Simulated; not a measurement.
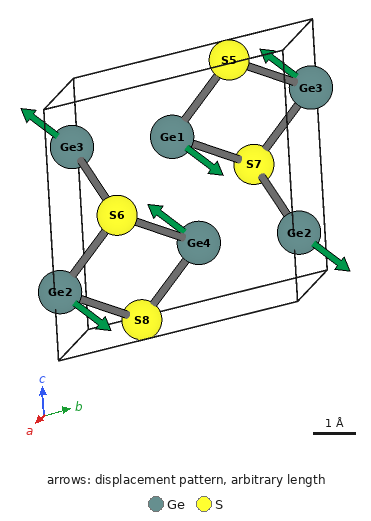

One vibrational mode of a crystal of GeS at the zone centre of a doubled cell. The green arrows give the relative displacements of the atoms. A ball-and-stick model of the cell of the calculation, seen slightly off an axis.

These are results of an electronic-structure code, DFT PBE+D3(BJ), scalar-relativistic, plane waves, PAW, not measurements.

The input:
```yaml
crystal:
  lattice:
    - [3.8317909231, 0.0, 0.0]
    - [1.9158954615, 5.3076323383, -3.8199294904]
    - [1.9158954615, 5.3076323383, 3.8199294904]
  atoms:
    - { symbol: Ge, position: [0.869117008, 0.505882992, 0.755882992] }
    - { symbol: Ge, position: [0.869117008, 0.005882992, 0.255882992] }
    - { symbol: Ge, position: [0.130882992, 0.994117008, 0.744117008] }
    - { symbol: Ge, position: [0.130882992, 0.494117008, 0.244117008] }
    - { symbol: S, position: [0.6444952621, 0.7305047379, 0.9805047379] }
    - { symbol: S, position: [0.6444952621, 0.2305047379, 0.4805047379] }
    - { symbol: S, position: [0.3555047379, 0.7694952621, 0.5194952621] }
    - { symbol: S, position: [0.3555047379, 0.2694952621, 0.0194952621] }
basis:
  ecutwfc: 420
kpoints:
  mp_grid: { grid: [10, 10, 10] }
hamiltonian:
  xc: pbe
  dispersion: d3bj
scf:
  occupations: { method: gaussian, width: 0.03 }
output:
  eigenvalues: true
phonons:
  method: fd
  supercell: [1, 1, 1]
  amplitude: 0.02
  eigenvectors: true
  dielectric: false
```

Launched with:
```bash
dft run input.yaml --threads 2 --pin off --max-ram 5120MiB --backend cpu --events-out ev --progress --plain --runs-dir out
```

Frequencies are those without the non-analytic (LO–TO) term.

Describe the mode and give its frequency.

This is a non-degenerate mode at 30 cm⁻¹, level 4 of 15, counted from below (3 lower levels are imaginary, so the structure is unstable) (the three translations aside). The S atoms hardly move; all motion is along [0 1 −1] of the drawn cell; atoms of one kind move against one another, with no net shift of their sublattice. It repeats in both halves of the doubled cell: it is a zone-centre mode of the crystal.

Time and hardware: the PBE+D3(BJ) phonon run behind this took 11 min (wall time) on 2 threads of Arm Neoverse V1, with a peak memory of 1.8 GiB. The host was shared with other jobs. The program was a development build.
